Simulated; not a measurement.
Cs3Bi2Br9

```xyz
14
Lattice="8.2074 0.0000 0.0000 -4.1037 7.1078 0.0000 0.0000 0.0000 10.1177" Properties=species:S:1:pos:R:3 pbc="T T T"
Cs    4.1038    2.3693    6.6852
Cs    0.0000    4.7386    3.4324
Cs    0.0000    0.0000    0.0000
Bi    4.1038    2.3693    1.8755
Bi    0.0000    4.7386    8.2422
Br    2.0519    3.5539    0.0000
Br    4.1037    0.0000    0.0000
Br   -2.0519    3.5539    0.0000
Br    2.0949    1.2095    3.3737
Br    6.1126    1.2095    3.3737
Br    4.1038    4.6888    3.3737
Br    0.0000    2.4190    6.7439
Br   -2.0089    5.8984    6.7439
Br    2.0088    5.8984    6.7439
```

Space group P-3m1.

Theory: DFT PBE, scalar-relativistic, plane waves, PAW.

**What will maps of the valence pseudo-density and electron localisation function show?**

Cs–Br (4.10 Å): the density is about 0.03 e/Å³ at the midpoint; the ELF is about 0 at the midpoint; a closed-shell, largely ionic contact.

**Does the calculation make it a metal, or give it a gap?**

It is gapped, with a Kohn–Sham gap of 2.6 eV at the computed k-points (the band edges may lie off the mesh, which would make the gap smaller).

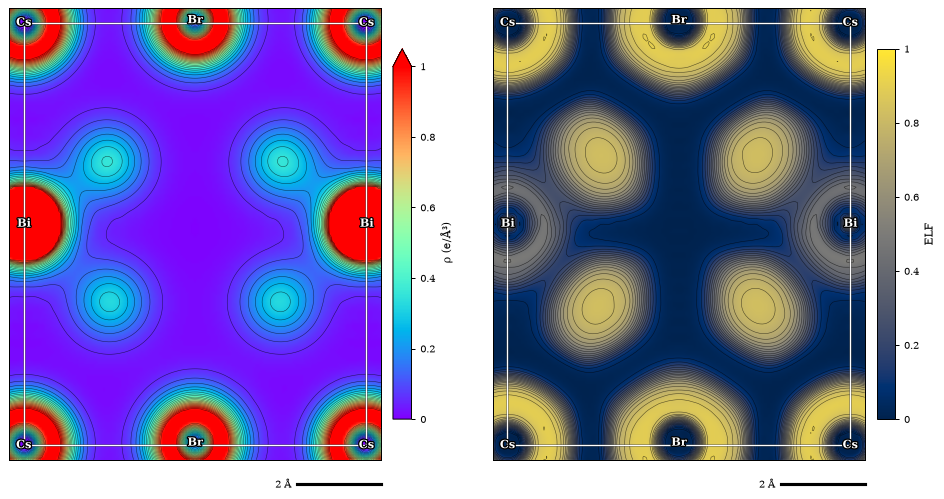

Computed valence pseudo-density and electron localisation function on the (010) plane of the conventional cell, in this order. 

Core electrons are frozen (PAW), and the valence fields are smoothed inside the atomic spheres.

Cost: the PBE cell relaxation behind this (14 atoms in its input) needed 14 s on 8 threads of Arm Neoverse V2, with a peak memory of 2.2 GiB. Command: `dft run input.yaml --threads 8 --pin off --max-ram 22528MiB --backend cpu --events-out ev --progress --plain --runs-dir out`. The host was shared with other jobs. The program was a development build.
